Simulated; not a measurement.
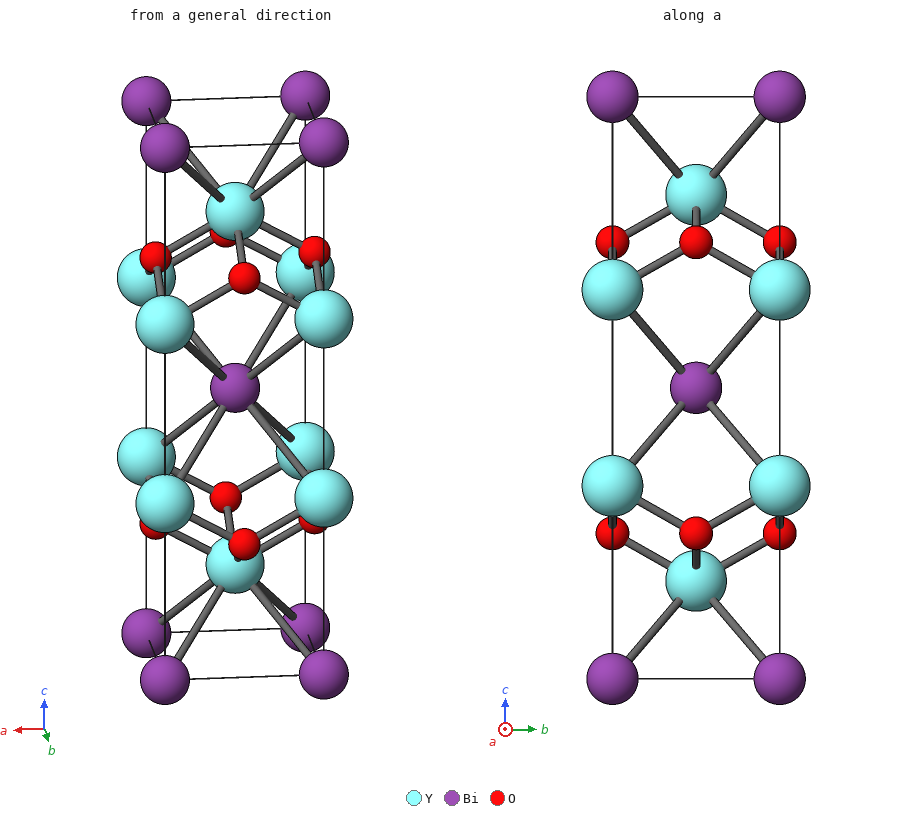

We look at a ball-and-stick model of the crystal from a general direction and along the a axis. The conventional unit cell is outlined; an atom on or near a face, edge or corner is repeated at each equivalent position.

**Find the formula by counting the atoms in the cell.**

Y2BiO2. The cell holds 4 Y, 2 Bi, 4 O, counting shared atoms by their share.

**What kind of lattice is this?**

Body-centred tetragonal.

**How do the bonded atoms link up through the crystal?**

The bonds build a three-dimensional framework.

It goes back to a structure listed in the Materials Project. Earlier steps of the study may have refined or changed the cell and positions. The program was used for an electronic-structure calculation on it.

Run time: the PBE single point behind this (5 atoms in its input) needed 3.8 s of wall time on one thread of AMD EPYC 7R43 (Zen 3), with a peak memory of 0.45 GiB. The host was shared, and the program was a development build.
